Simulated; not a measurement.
## Single-point calculation, with input and output: SrTiO3 (part 2 of 2)

The same run, continued: SrTiO3 (Pm-3m, 35 atoms in the cell); DFT PBE, scalar-relativistic, plane waves, PAW, no spin polarisation; cutoff 420 eV, 3×3×3 k-mesh, Gaussian smearing of 0.02 eV. The structure derives from a Materials Project entry. It belongs to a series of runs on one base structure; here: the perfect crystal in a cell of 35 atoms.

## Output, continued
```
  k-point 1: bands = ["-46.8335", "-46.8327", "-46.8322", "-46.8322", "-46.8317", "-46.8316", "-46.8315", "-23.1847", "-23.1845", "-23.1766", "-23.1675", "-23.1609", "-23.1539", "-23.1490", "-23.1366", "-23.1315", "-23.1245", "-23.1139", "-23.1086", "-23.1041", "-23.1020", "-23.0948", "-23.0887", "-23.0862", "-23.0834", "-23.0825", "-23.0802", "-23.0753", "-23.0751", "-23.0699", "-23.0617", "-23.0506", "-23.0483", "-23.0433", "-23.0351", "-7.6638", "-7.5975", "-7.4808", "-7.4503", "-7.2082",
      "-7.1335", "-7.1022", "-6.8337", "-6.8236", "-6.7638", "-6.7355", "-6.7294", "-6.7273", "-6.7020", "-6.6997", "-6.6554", "-6.6371", "-6.5968", "-6.5967", "-6.5857", "-6.5314", "-5.2203", "-5.1588", "-5.1236", "-5.0987", "-5.0866", "-5.0691", "-5.0481", "-5.0343", "-4.9719", "-4.9576", "-4.9072", "-4.8913", "-4.8905", "-4.8497", "-4.8270", "-4.8218", "-4.7660", "-4.7497", "-4.7497", "-4.7356", "-4.7324", "5.2227", "5.2699", "5.3668",
      "5.3782", "5.5307", "5.5487", "5.5905", "5.6190", "5.7454", "5.7923", "5.8823", "5.9125", "5.9756", "6.0273", "6.1144", "6.3216", "6.4026", "6.4230", "6.4261", "6.4580", "6.5327", "6.5527", "6.6318", "6.7642", "6.7940", "6.8426", "6.8550", "6.8597", "6.8643", "6.8687", "6.8873", "6.9125", "7.0630", "7.2033", "7.3173", "7.6165", "7.8885", "7.9198", "7.9371", "7.9546", "8.1103", "8.1525", "8.1869",
      "8.1974", "8.2771", "8.4822", "8.4984", "8.5546", "8.5832", "8.6519", "8.6655", "8.6794", "8.7372", "8.7764", "8.8283", "8.8920", "8.9796", "9.0012", "9.0654", "9.2208", "9.2389", "9.4534", "9.5342", "11.7604", "11.9665", "12.0376", "12.3145", "12.6707", "12.7673", "12.8682", "12.9164", "13.0072", "13.1328", "13.2082", "13.2865", "13.3026", "13.3264", "13.3485", "13.3517", "13.4327", "13.5313", "13.5965", "13.6980",
      "13.7527", "14.0875", "14.5274", "14.6330", "14.6461", "14.8425", "15.1203", "15.5687", "15.5752", "15.7508", "15.8366", "15.9838", "16.3279", "16.5562", "16.6032"]
  k-point 2: bands = ["-46.8330", "-46.8330", "-46.8330", "-46.8317", "-46.8317", "-46.8317", "-46.8314", "-23.1806", "-23.1806", "-23.1806", "-23.1590", "-23.1590", "-23.1590", "-23.1476", "-23.1312", "-23.1312", "-23.1312", "-23.1221", "-23.1221", "-23.1013", "-23.1013", "-23.1013", "-23.0797", "-23.0797", "-23.0797", "-23.0788", "-23.0788", "-23.0788", "-23.0727", "-23.0727", "-23.0727", "-23.0629", "-23.0363", "-23.0363", "-23.0363", "-7.6242", "-7.6242", "-7.6242", "-7.2058", "-7.2058",
      "-7.2058", "-7.0439", "-6.7857", "-6.7857", "-6.7857", "-6.7614", "-6.7614", "-6.7614", "-6.6841", "-6.6841", "-6.6841", "-6.6439", "-6.6439", "-6.6439", "-6.5745", "-6.5745", "-5.1503", "-5.1503", "-5.0828", "-5.0828", "-5.0828", "-5.0686", "-5.0686", "-5.0686", "-4.9718", "-4.9718", "-4.9718", "-4.8542", "-4.8197", "-4.8197", "-4.8197", "-4.7905", "-4.7905", "-4.7905", "-4.7590", "-4.7590", "-4.7590", "5.3142", "5.3142", "5.3142",
      "5.3747", "5.3747", "5.3747", "5.5211", "5.7211", "5.7211", "5.7211", "6.0006", "6.0006", "6.0641", "6.0641", "6.0641", "6.1300", "6.3170", "6.3170", "6.5249", "6.5249", "6.5249", "6.7615", "6.7615", "6.7615", "6.7976", "6.7976", "6.7976", "6.8221", "6.8221", "6.8221", "7.0632", "7.0632", "7.0632", "7.6409", "7.6409", "7.6409", "7.7105", "7.7105", "7.7105", "8.0843", "8.0843", "8.0843", "8.2761",
      "8.2761", "8.2761", "8.3437", "8.3437", "8.3437", "8.4778", "8.4778", "8.4778", "8.7385", "8.7385", "8.7385", "8.8377", "8.8377", "8.8377", "9.0611", "9.0611", "9.3515", "9.4656", "9.4656", "9.4656", "12.2226", "12.2226", "12.2226", "12.4966", "12.4966", "12.4966", "12.6672", "12.6672", "12.6672", "13.1954", "13.1954", "13.1954", "13.3790", "13.3790", "13.3790", "13.4638", "13.5030", "13.5030", "13.6977", "13.6977",
      "13.6977", "14.4029", "14.4029", "14.4029", "15.0423", "15.0423", "15.0423", "15.5420", "15.5420", "15.5420", "16.3116", "16.3116", "16.3116", "16.4619", "16.4619"]
  k-point 5: bands = ["-46.8331", "-46.8326", "-46.8324", "-46.8323", "-46.8322", "-46.8320", "-46.8307", "-23.2050", "-23.2043", "-23.1832", "-23.1814", "-23.1766", "-23.1730", "-23.1377", "-23.1337", "-23.1282", "-23.1245", "-23.1151", "-23.1095", "-23.0984", "-23.0976", "-23.0939", "-23.0903", "-23.0824", "-23.0803", "-23.0792", "-23.0773", "-23.0771", "-23.0751", "-23.0533", "-23.0483", "-23.0394", "-23.0375", "-23.0355", "-23.0325", "-7.6873", "-7.6641", "-7.6577", "-7.4503", "-7.4439",
      "-7.4348", "-6.8236", "-6.7323", "-6.7159", "-6.6997", "-6.6613", "-6.6579", "-6.6545", "-6.6432", "-6.6218", "-6.5968", "-6.5964", "-6.5919", "-6.5841", "-6.4929", "-6.4279", "-5.3241", "-5.2274", "-5.1820", "-5.1014", "-5.0933", "-5.0920", "-5.0880", "-5.0751", "-5.0481", "-5.0124", "-4.9856", "-4.9561", "-4.9334", "-4.8339", "-4.8279", "-4.8218", "-4.7497", "-4.7406", "-4.7252", "-4.6785", "-4.6613", "5.2238", "5.3825", "5.4731",
      "5.5307", "5.5994", "5.6342", "5.6690", "5.7392", "5.7824", "5.8997", "5.9125", "5.9756", "6.0702", "6.1121", "6.1144", "6.1382", "6.1521", "6.2964", "6.4180", "6.5289", "6.5706", "6.6365", "6.6753", "6.7871", "6.7877", "6.8120", "6.8288", "6.8434", "6.8550", "6.8555", "6.9070", "7.0651", "7.1459", "7.2033", "7.2800", "7.3108", "7.7127", "7.8329", "7.8757", "7.9198", "8.0627", "8.1668", "8.1974",
      "8.2012", "8.2771", "8.3120", "8.3901", "8.4185", "8.5407", "8.5530", "8.5648", "8.6703", "8.7000", "8.7209", "8.7559", "8.7689", "8.8503", "9.0050", "9.1925", "9.2208", "9.4426", "9.4727", "9.6039", "11.9946", "12.1389", "12.2849", "12.4780", "12.5631", "12.7529", "12.8165", "12.9164", "12.9328", "13.0073", "13.0195", "13.1508", "13.1714", "13.2720", "13.3285", "13.3485", "13.3682", "13.5294", "13.8291", "13.8637",
      "13.9203", "14.2685", "14.4649", "14.4684", "14.6330", "14.9308", "15.3137", "15.4573", "16.0962", "16.1047", "16.1563", "16.2334", "16.3995", "16.6852", "16.8419"]
```

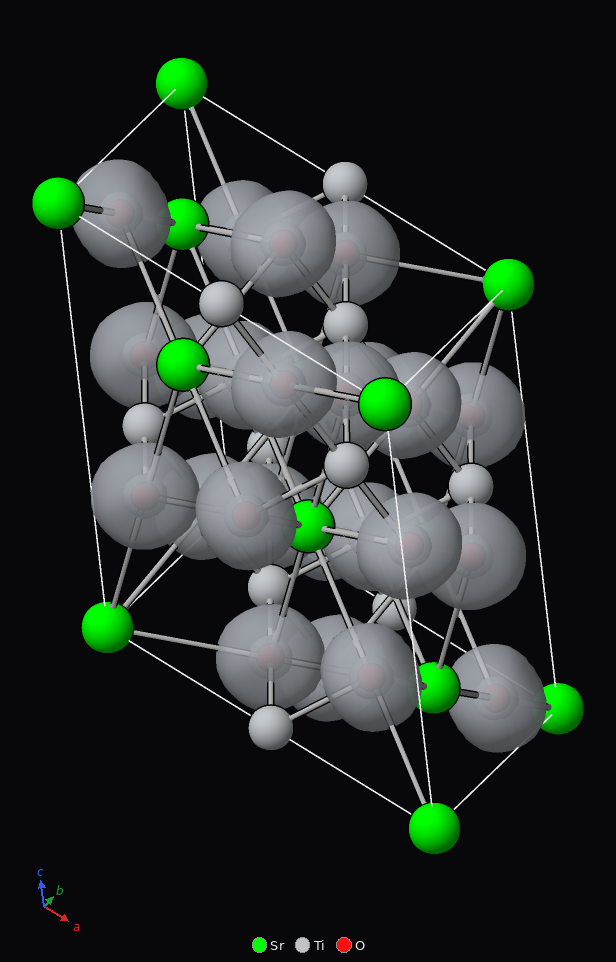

Fig. 1: Isosurface of the ELF at 0.7 (grey), seen slightly off an axis. Only the valence region is drawn (cores and ρ < 0.01 e/Å³ removed). Sticks mark near contacts. The outline is the calculation cell. Values along some short contacts: Ti–O (1.97 Å): the ELF is about 0.20 at the midpoint. In a PAW calculation such maps are meaningful between the atoms, not at the nuclei.

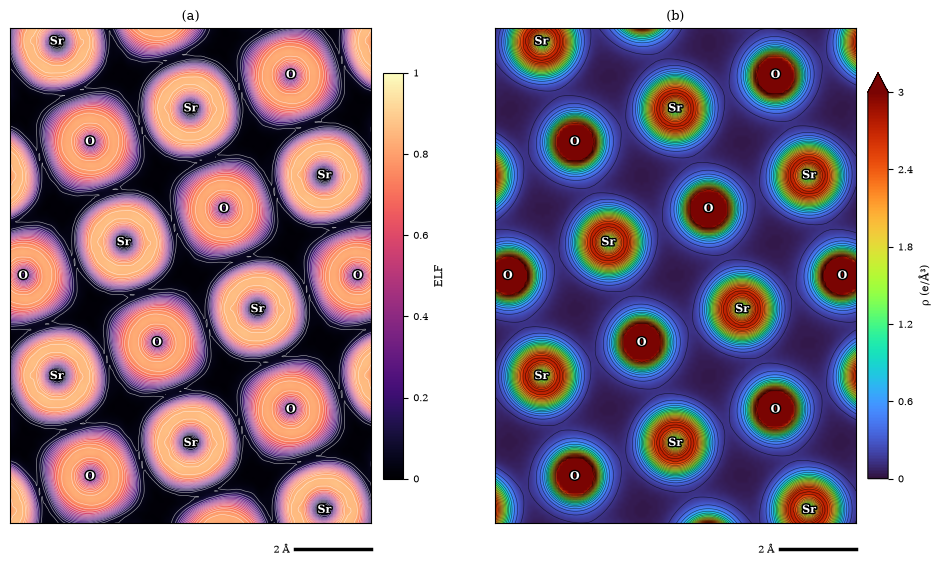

Fig. 2: (a) ELF; (b) valence pseudo-density on the (101) plane of the calculation cell. Sr–O (2.78 Å): ρ is about 0.14 e/Å³ halfway; the ELF is about 0.05 at the midpoint, as expected for ionic bonding with no shared pair. Away from the nuclei the density in this plane falls to 0.03 e/Å³ at its lowest. The strong features right at Sr lie inside the PAW spheres (semicore, d or f shells) and say nothing about bonding.

## Summary

| quantity | value |
| --- | --- |
| outcome | converged |
| space group (tolerance 0.01 Å) | Pm-3m (221) |
| electrons treated | 280 |
| free energy | −54281.4119 eV |
| Fermi energy | 10.552 eV |
| gap on the k-point mesh | 1.90 eV |
| pressure | 0.00 GPa |
| largest force (length of the vector) | under 0.001 eV/Å |
| wall time | 7.7 s (CPU time 59 s) |
| peak memory | 2.2 GiB |

Hardware used: 8 threads of Arm Neoverse V1. The host was shared with other jobs. The program was a development build.
